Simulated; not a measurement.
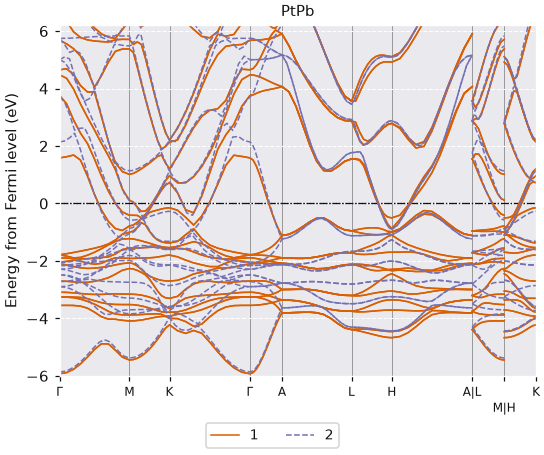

Band structures of PtPb, space group P6_3/mmc (No. 194), 4 atoms in the cell, by two methods on the same cell. Each is counted from its own Fermi level.

Q: Which curve is which? The methods: PBE, PBE+SOC.

A: 1 is PBE+SOC; 2 is PBE. PBE+SOC gives a metal and PBE gives a metal. Spin-orbit coupling splits levels that are degenerate without it.

Settings. PBE+SOC: DFT PBE, spin-orbit coupling, plane waves, PAW, 12×12×6 k mesh, 420 eV cutoff, Gaussian smearing of 0.1 eV. PBE: DFT PBE, scalar-relativistic, plane waves, PAW, no spin polarisation, 12×12×6 k mesh, 420 eV cutoff.

Of two timed runs behind this (inputs of 4 atoms), the shorter took 77 s of wall time and the longer 4.8 min, on one thread of Arm Neoverse V1. The hosts were shared with other jobs. The program was a development build.
